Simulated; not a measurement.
## Run report: Sn4O9, nudged elastic band (part 2 of 2)

The same run, continued: Sn4O9 (defect cell, 13 atoms in the cell); DFT PBE, scalar-relativistic, plane waves, PAW, no spin polarisation; cutoff 420 eV, 3×3×3 k-mesh, Gaussian smearing of 0.02 eV. The structure derives from a Materials Project entry. It belongs to a series of runs on one base structure; here: climbing-image band for the jump of O by 0.82 A.

Geometry of the input (Å; fractional positions):
```
0.0000  4.8272  -3.2382
0.0000  -4.8272  -3.2382
-4.8272  0.0000  3.2382
Sn 0.2633  0.7500  0.5126
Sn 0.7433  0.2500  0.4926
Sn 0.0007  0.0061  -0.0129
Sn 0.4816  0.4939  -0.0061
O  0.5677  0.7500  0.8170
O  0.0501  0.2500  0.7994
O  0.8941  0.7799  0.2992
O  0.4406  0.2500  0.1899
O  0.4993  0.1962  0.6970
O  0.0213  0.6888  0.7034
O  0.5153  0.8112  0.3319
O  0.0015  0.3038  0.3023
O  0.0201  0.7201  0.1135
```

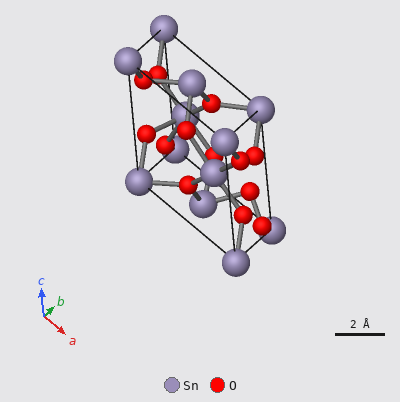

*The starting structure (ball-and-stick view of the cell of the calculation, seen slightly off an axis). An atom can appear more than once, as a periodic image.*

## Output, continued
```
--- Forces (eV/Å), atoms counted from 1 ---
  atom   1  Sn     0.02375553    -0.02337995     0.00000005
  atom   2  Sn     0.00336471    -0.00326593     0.00000005
  atom   3  Sn     0.00694402    -0.00708703    -0.00325092
  atom   4  Sn     0.00694357    -0.00708667     0.00325161
  atom   5  O     -0.02040802     0.02043737    -0.00000006
  atom   6  O     -0.00911747     0.00898969     0.00000002
  atom   7  O      0.00109815    -0.00269953     0.00000002
  atom   8  O      0.00446239    -0.00441135    -0.00000003
  atom   9  O     -0.00433471     0.00506441    -0.00839613
  atom  10  O     -0.00433459     0.00506441     0.00839608
  atom  11  O     -0.00523471     0.00432294    -0.00843734
  atom  12  O     -0.00523474     0.00432280     0.00843727
  atom  13  O      0.00221909    -0.00017517     0.00000001
  max |Σ_I F_I| component: 1.23e-4 eV/Å
--- Band table (eV; the first three rows and the last of 14) ---
  k-point 0: bands = ["-12.2172", "-11.7580", "-11.4450", "-11.2647", "-11.1424", "-11.1135", "-11.0007", "-10.9306", "-10.9275", "-10.8286", "-10.8252", "-10.8022", "-10.7855", "-10.7820", "-10.7174", "-10.6816", "-10.6717", "-10.6237", "-10.5808", "-10.5290", "-10.4954", "-8.7826", "-7.8024", "-7.5698", "-7.4874", "-6.8266", "-6.2178", "-6.2032", "-5.1522", "1.1219", "1.3821", "1.4472", "3.9945", "4.5724", "4.8116", "5.0583", "5.2435", "5.5815", "6.5244", "6.8003", "6.8115", "6.8405", "6.9596", "7.2533", "7.2857", "7.6692", "8.1852", "8.3530", "8.4921", "8.6164", "8.6510", "8.6677", "8.7129", "9.2082", "9.2113", "10.0587", "13.4203", "13.5651", "13.8176", "14.7691", "15.2413", "16.4453", "18.2564", "18.7526", "19.4648", "19.8570", "19.9648", "20.1476"]
  k-point 1: bands = ["-12.2282", "-11.6822", "-11.5754", "-11.3223", "-11.0140", "-10.9995", "-10.9573", "-10.9558", "-10.9190", "-10.8257", "-10.8249", "-10.8098", "-10.7978", "-10.7709", "-10.7333", "-10.6762", "-10.6754", "-10.6274", "-10.5833", "-10.5289", "-10.4940", "-8.7446", "-8.1579", "-7.8180", "-7.3418", "-6.7165", "-6.3712", "-6.0462", "-5.0683", "1.8214", "1.9335", "2.1203", "3.7411", "4.0395", "4.1402", "4.4961", "5.0073", "5.5158", "5.6274", "6.0094", "6.6354", "7.0692", "7.3180", "7.6446", "7.6762", "7.8127", "7.9539", "8.2261", "8.2529", "8.3162", "8.4463", "8.6381", "8.6824", "9.3017", "9.5080", "11.9386", "13.2489", "14.1965", "14.4708", "14.7811", "15.7334", "16.4652", "17.5470", "17.7981", "19.7624", "19.7702", "19.9260", "20.2856"]
  k-point 2: bands = ["-12.1337", "-11.5964", "-11.4809", "-11.3317", "-11.2024", "-11.1112", "-11.0203", "-10.9735", "-10.9041", "-10.8733", "-10.8592", "-10.8350", "-10.8144", "-10.7847", "-10.7410", "-10.6735", "-10.6636", "-10.6273", "-10.6019", "-10.5917", "-10.3200", "-8.6539", "-7.9423", "-7.5760", "-7.3480", "-7.0069", "-6.3592", "-6.2828", "-5.0489", "1.5635", "1.8855", "2.3282", "4.0477", "4.4061", "4.7473", "4.9497", "5.1226", "5.5984", "5.6476", "5.7258", "6.1687", "6.4229", "6.6889", "7.2094", "7.3272", "7.8058", "8.1367", "8.2214", "8.3181", "8.4360", "8.4897", "8.6979", "8.7867", "9.2111", "9.4766", "12.1625", "13.3337", "14.0152", "14.2933", "14.9736", "16.5167", "17.2056", "17.9769", "18.3132", "18.6135", "19.3012", "19.7256", "19.9821"]
  k-point 13: bands = ["-12.1891", "-11.6721", "-11.5720", "-11.3624", "-11.1815", "-11.0023", "-10.9995", "-10.9454", "-10.9181", "-10.8280", "-10.8212", "-10.7991", "-10.7886", "-10.7741", "-10.7304", "-10.6790", "-10.6753", "-10.6308", "-10.5806", "-10.5355", "-10.2968", "-8.4571", "-7.8967", "-7.8712", "-7.6530", "-6.9343", "-6.6784", "-6.0239", "-4.9808", "1.9026", "2.2731", "2.7116", "3.9489", "4.0753", "4.4154", "4.5921", "4.9847", "5.6539", "5.8198", "5.8879", "6.4275", "6.5487", "6.6142", "7.4417", "7.4796", "7.6292", "7.6824", "8.0285", "8.0315", "8.1944", "8.3480", "8.3561", "8.4306", "9.5302", "9.8841", "12.6826", "13.3476", "13.9180", "14.8341", "14.8528", "16.1612", "16.7147", "17.6259", "19.2611", "19.2969", "19.5723", "19.6039", "19.9187"]
this run last wrote the band of iteration 6 to [file]
--- NEB band (7 images, 6 band iterations, 273 SCF iterations) ---
  forward barrier  = 0.395066 eV
  backward barrier = 0.395066 eV
  lagrangian_above_aufbau_ev (what the smearing adds, to first order; not taken off the barriers): saddle image -0.000002 eV, end points -0.000000 and -0.000000 eV
  climbing image's point = of an order that was not read
  energies are F+E_penalty+E_count in eV, relative to image 0
  image     s (Å)  Δ vs image 0  max|band force component| (eV/Å)
      0    0.0000      0.000000                                 —
      1    0.2288      0.078058                          1.067e-2
      2    0.4579      0.274686                          1.559e-2
  *   3    0.6871      0.395066                          2.375e-2
      4    0.9164      0.274686                          1.559e-2
      5    1.1455      0.078058                          1.067e-2
      6    1.3743      0.000000                                 —
  climbing-image geometry (image 3):
  cell:  # Å, volume = 150.9093 Å³
    - [0.0, 4.8271903414, -3.2381522502]
    - [0.0, -4.8271903414, -3.2381522502]
    - [-4.8271903414, 0.0, 3.2381522502]
  atoms:
    - { symbol: Sn, position: [0.26010969930246514, 0.749640244949457, 0.5097499435478016] }
    - { symbol: Sn, position: [0.7526766515047296, 0.24966866775330937, 0.5023453177507691] }
    - { symbol: Sn, position: [0.004237888879690333, 0.0017206587536951184, 0.0018287852646179405] }
    - { symbol: Sn, position: [0.5001081203908834, 0.49759089761426867, 0.001828778648839216] }
    - { symbol: O, position: [0.5665342728211149, 0.7496365555583231, 0.8161708238471025] }
    - { symbol: O, position: [0.05875714654829134, 0.24967551483263128, 0.8084326652203537] }
    - { symbol: O, position: [0.9489641336917761, 0.8640084965676271, 0.3129726351617282] }
    - { symbol: O, position: [0.44592747108979847, 0.2496533394392355, 0.19558080614437953] }
    - { symbol: O, position: [0.4985862075979878, 0.1867854306502314, 0.6921402741901729] }
    - { symbol: O, position: [0.005354851278186678, 0.6935540674809916, 0.6921402826504806] }
    - { symbol: O, position: [0.4986486769015094, 0.8057840929513322, 0.311152167451961] }
    - { symbol: O, position: [0.0053680827393409215, 0.3125034908582007, 0.31115217535014467] }
    - { symbol: O, position: [-0.05095277989577421, 0.6352348839906969, 0.08428210897164926] }
```

## The last band as extended XYZ (Å, eV, eV/Å)
```
13
Lattice="0.0000 4.8272 -3.2382 0.0000 -4.8272 -3.2382 -4.8272 0.0000 3.2382" Properties=species:S:1:pos:R:3:forces:R:3 image=0 energy=-29198.05242
Sn   -2.4745   -2.3492   -1.6214    0.0023  -0.0032   0.0020
Sn   -2.3781    2.3814   -1.6213   -0.0031   0.0028  -0.0008
Sn    0.0623   -0.0260   -0.0640   -0.0037   0.0050  -0.0009
Sn    0.0294   -0.0590   -3.1786   -0.0045   0.0032   0.0013
O    -3.9436   -0.8801   -1.6213    0.0001  -0.0002  -0.0001
O    -3.8587   -0.9651    1.6169   -0.0016   0.0016  -0.0001
O    -1.4445    0.5513   -4.4515    0.0053  -0.0019   0.0025
O    -0.9165    0.9199   -1.6213    0.0009  -0.0014   0.0002
O    -3.3645    1.4629    0.0049    0.0021  -0.0005   0.0008
O    -3.3953   -3.2218   -0.0218   -0.0021  -0.0011   0.0012
O    -1.6019   -1.4286   -3.2210    0.0008   0.0016  -0.0014
O    -1.4595   -1.4594   -0.0094    0.0015  -0.0006  -0.0014
O    -0.5481   -3.3793   -2.0292    0.0021  -0.0054  -0.0033
13
Lattice="0.0000 4.8272 -3.2382 0.0000 -4.8272 -3.2382 -4.8272 0.0000 3.2382" Properties=species:S:1:pos:R:3:forces:R:3 image=1 energy=-29197.97436
Sn   -2.4690   -2.3548   -1.6206   -0.0056   0.0056   0.0000
Sn   -2.4062    2.4095   -1.6206    0.0431  -0.0430   0.0000
Sn    0.0323    0.0017   -0.0445    0.0640  -0.0512  -0.0639
Sn    0.0017   -0.0290   -3.1966    0.0513  -0.0641   0.0641
O    -3.9420   -0.8817   -1.6206   -0.0100   0.0100   0.0000
O    -3.8849   -0.9391    1.6176    0.0402  -0.0400   0.0000
O    -1.4712    0.4752   -4.5621    0.0834   0.1455   0.4099
O    -0.9352    0.9385   -1.6206    0.0210  -0.0210   0.0000
O    -3.3602    1.4730    0.0139   -0.0343  -0.0454  -0.0192
O    -3.3565   -3.2633   -0.0211   -0.0504   0.1028   0.0103
O    -1.5607   -1.4672   -3.2202   -0.1027   0.0504  -0.0102
O    -1.4697   -1.4636   -0.0169    0.0456   0.0342   0.0190
O    -0.4719   -3.3523   -1.9173   -0.1457  -0.0839  -0.4099
13
Lattice="0.0000 4.8272 -3.2382 0.0000 -4.8272 -3.2382 -4.8272 0.0000 3.2382" Properties=species:S:1:pos:R:3:forces:R:3 image=2 energy=-29197.77773
Sn   -2.4634   -2.3603   -1.6198    0.0013  -0.0010  -0.0001
Sn   -2.4208    2.4240   -1.6198    0.0212  -0.0211   0.0000
Sn    0.0083    0.0161   -0.0234    0.0680  -0.0001  -0.0513
Sn   -0.0127   -0.0050   -3.2162    0.0003  -0.0683   0.0517
O    -3.9412   -0.8825   -1.6198   -0.0057   0.0056   0.0000
O    -3.8984   -0.9257    1.6184    0.0060  -0.0060   0.0000
O    -1.4975    0.4266   -4.7020    0.0386   0.0521   0.6107
O    -0.9424    0.9458   -1.6198    0.0050  -0.0050   0.0001
O    -3.3507    1.4872    0.0200   -0.0524  -0.0776  -0.0183
O    -3.3398   -3.2966   -0.0219   -0.0056   0.1019   0.0180
O    -1.5274   -1.4839   -3.2180   -0.1019   0.0056  -0.0181
O    -1.4840   -1.4731   -0.0214    0.0777   0.0523   0.0181
O    -0.4234   -3.3258   -1.7758   -0.0524  -0.0383  -0.6109
13
Lattice="0.0000 4.8272 -3.2382 0.0000 -4.8272 -3.2382 -4.8272 0.0000 3.2382" Properties=species:S:1:pos:R:3:forces:R:3 image=3 energy=-29197.65735
Sn   -2.4607   -2.3631   -1.6191    0.0238  -0.0234   0.0000
Sn   -2.4249    2.4281   -1.6191    0.0034  -0.0033   0.0000
Sn   -0.0088    0.0122   -0.0134    0.0069  -0.0071  -0.0033
Sn   -0.0088    0.0122   -3.2248    0.0069  -0.0071   0.0033
O    -3.9398   -0.8839   -1.6191   -0.0204   0.0204   0.0000
O    -3.9025   -0.9216    1.6191   -0.0091   0.0090   0.0000
O    -1.5108    0.4101   -4.8572    0.0011  -0.0027   0.0000
O    -0.9441    0.9475   -1.6191    0.0045  -0.0044   0.0000
O    -3.3411    1.5051    0.0219   -0.0043   0.0051  -0.0084
O    -3.3411   -3.3221   -0.0219   -0.0043   0.0051   0.0084
O    -1.5020   -1.4826   -3.2164   -0.0052   0.0043  -0.0084
O    -1.5020   -1.4826   -0.0218   -0.0052   0.0043   0.0084
O    -0.4068   -3.3124   -1.6191    0.0022  -0.0002   0.0000
13
Lattice="0.0000 4.8272 -3.2382 0.0000 -4.8272 -3.2382 -4.8272 0.0000 3.2382" Properties=species:S:1:pos:R:3:forces:R:3 image=4 energy=-29197.77773
Sn   -2.4634   -2.3603   -1.6183    0.0013  -0.0010   0.0001
Sn   -2.4208    2.4240   -1.6183    0.0212  -0.0211   0.0000
Sn   -0.0127   -0.0050   -0.0219    0.0003  -0.0684  -0.0517
Sn    0.0083    0.0161   -3.2148    0.0680  -0.0001   0.0513
O    -3.9412   -0.8825   -1.6183   -0.0057   0.0056   0.0000
O    -3.8984   -0.9257    1.6198    0.0060  -0.0060   0.0000
O    -1.4975    0.4266   -5.0124    0.0386   0.0521  -0.6107
O    -0.9424    0.9458   -1.6183    0.0050  -0.0050  -0.0001
O    -3.3398    1.5306    0.0219   -0.0056   0.1019  -0.0180
O    -3.3507   -3.3400   -0.0200   -0.0524  -0.0776   0.0183
O    -1.4840   -1.4731   -3.2167    0.0777   0.0523  -0.0181
O    -1.5274   -1.4839   -0.0202   -0.1019   0.0056   0.0181
O    -0.4234   -3.3258   -1.4623   -0.0524  -0.0383   0.6109
13
Lattice="0.0000 4.8272 -3.2382 0.0000 -4.8272 -3.2382 -4.8272 0.0000 3.2382" Properties=species:S:1:pos:R:3:forces:R:3 image=5 energy=-29197.97436
Sn   -2.4690   -2.3548   -1.6176   -0.0056   0.0056   0.0000
Sn   -2.4062    2.4095   -1.6176    0.0431  -0.0430   0.0000
Sn    0.0017   -0.0290   -0.0416    0.0513  -0.0641  -0.0641
Sn    0.0323    0.0017   -3.1936    0.0640  -0.0512   0.0639
O    -3.9420   -0.8817   -1.6176   -0.0100   0.0100   0.0000
O    -3.8849   -0.9391    1.6205    0.0402  -0.0400   0.0000
O    -1.4712    0.4752   -5.1524    0.0834   0.1455  -0.4099
O    -0.9352    0.9385   -1.6176    0.0210  -0.0210   0.0000
O    -3.3565    1.5639    0.0211   -0.0504   0.1028  -0.0103
O    -3.3602   -3.3542   -0.0139   -0.0343  -0.0454   0.0192
O    -1.4697   -1.4636   -3.2213    0.0456   0.0342  -0.0190
O    -1.5607   -1.4672   -0.0180   -0.1027   0.0504   0.0102
O    -0.4719   -3.3523   -1.3209   -0.1457  -0.0839   0.4099
13
Lattice="0.0000 4.8272 -3.2382 0.0000 -4.8272 -3.2382 -4.8272 0.0000 3.2382" Properties=species:S:1:pos:R:3:forces:R:3 image=6 energy=-29198.05242
Sn   -2.4745   -2.3492   -1.6167    0.0023  -0.0032  -0.0020
Sn   -2.3781    2.3814   -1.6168   -0.0031   0.0028   0.0008
Sn    0.0294   -0.0590   -0.0595   -0.0045   0.0032  -0.0013
Sn    0.0623   -0.0260   -3.1741   -0.0037   0.0051   0.0009
O    -3.9436   -0.8801   -1.6168    0.0001  -0.0002   0.0001
O    -3.8587   -0.9651    1.6213   -0.0016   0.0016   0.0001
O    -1.4445    0.5513   -5.2629    0.0052  -0.0019  -0.0025
O    -0.9165    0.9199   -1.6168    0.0009  -0.0014  -0.0002
O    -3.3953    1.6054    0.0218   -0.0021  -0.0011  -0.0012
O    -3.3645   -3.3643   -0.0049    0.0021  -0.0005  -0.0008
O    -1.4595   -1.4594   -3.2288    0.0015  -0.0006   0.0014
O    -1.6019   -1.4286   -0.0172    0.0008   0.0016   0.0014
O    -0.5481   -3.3793   -1.2089    0.0021  -0.0054   0.0033
```

## Key numbers

```csv
quantity,value
outcome,converged
"highest image above the start",0.395 eV
"highest image above the end",0.395 eV
electrons treated,110
wall time,5.8 min (CPU time 15 min)
peak memory,1.2 GiB
```

## Notes

The order of the saddle point was not checked.

Hardware used: 4 threads of Intel Xeon at 2.5 GHz (Skylake/Cascade Lake). The host was shared with other jobs. The program was a development build.
